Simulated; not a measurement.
System: zincblende InP, space group F-43m, 2 atoms in the primitive cell, in a cell relaxed beforehand; cubic a = 5.827 Å. Here all lengths are changed by ±0.5 %, and the atoms are carried along without relaxing. Method: LDA, built-in PAW set, no spin polarisation, no spin-orbit coupling, 8×8×8 k mesh, 420 eV cutoff.

Unstrained, the conduction levels that are followed lie 0.58 eV (Γ), 1.35 eV (L) and 1.57 eV (X) above the valence top at Γ.

How will the band edges respond?

For each 1 % of strain: −163 meV at Γ, −72 meV at L and +50 meV at X. Over dlnV = 3 % that gives deformation potentials of −5.4 eV at Γ, −2.4 eV at L and +1.7 eV at X, against the valence top.

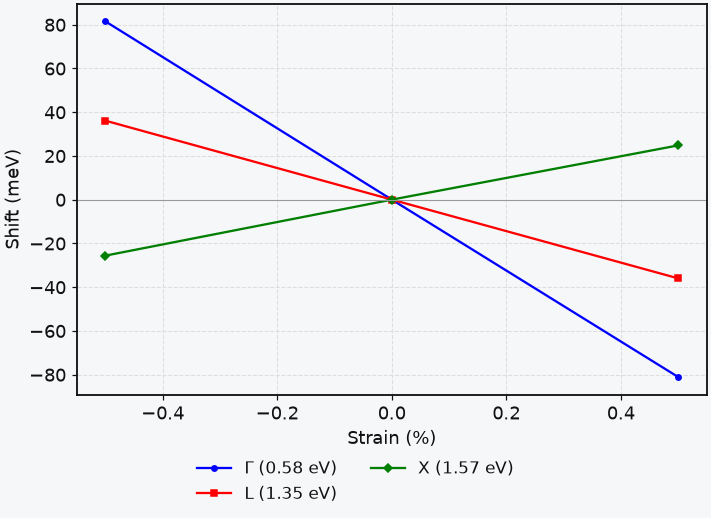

Shifts of the lowest conduction level at the points named, against the centre of the valence top at Γ (unstrained energies in the legend).

Spin-orbit coupling is left out, which matters for In. The PAW data sets were made with another functional. LDA, GGA and most meta-GGA functionals understate gaps.

Time and hardware: 3 timed runs behind this (inputs of 2 atoms) took 3.2 s of wall time each, on one thread of Arm Neoverse V2. Launch command: `dft run input.yaml --threads 1 --pin off --max-ram 3072MiB --backend cpu --events-out ev --progress --plain --runs-dir out`. The hosts were shared, so the times are rough. The program was a development build.
